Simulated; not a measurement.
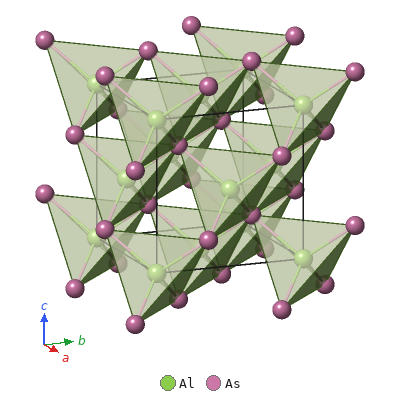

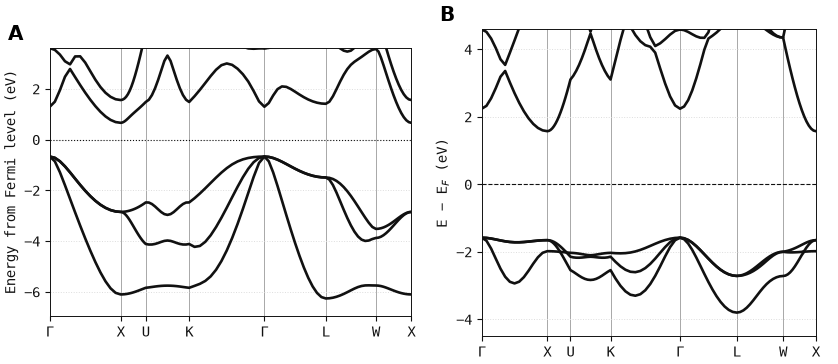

The first picture shows a structure, the second two computed band structures of different materials (energies from the Fermi level, put mid-gap where there is a gap). The structure was calculated with DFT, PBEsol, all-electron LAPW, scalar-relativistic, no spin polarisation.

Question: Which plot belongs to the structure shown?

Answer: A. The structure is AlAs, space group F-43m, 2 atoms in the cell, and the calculation gives a gap of 1.3 eV. The other plot: B is SrO, space group Fm-3m (No. 225), 2 atoms in the cell (LDA, gap 3.2 eV).

Timing: of two timed runs behind this, the shorter needed 9.1 s of wall time and the longer 30 s, on one thread of Arm Neoverse V1 or Arm Neoverse V2. Shared hosts; development build.
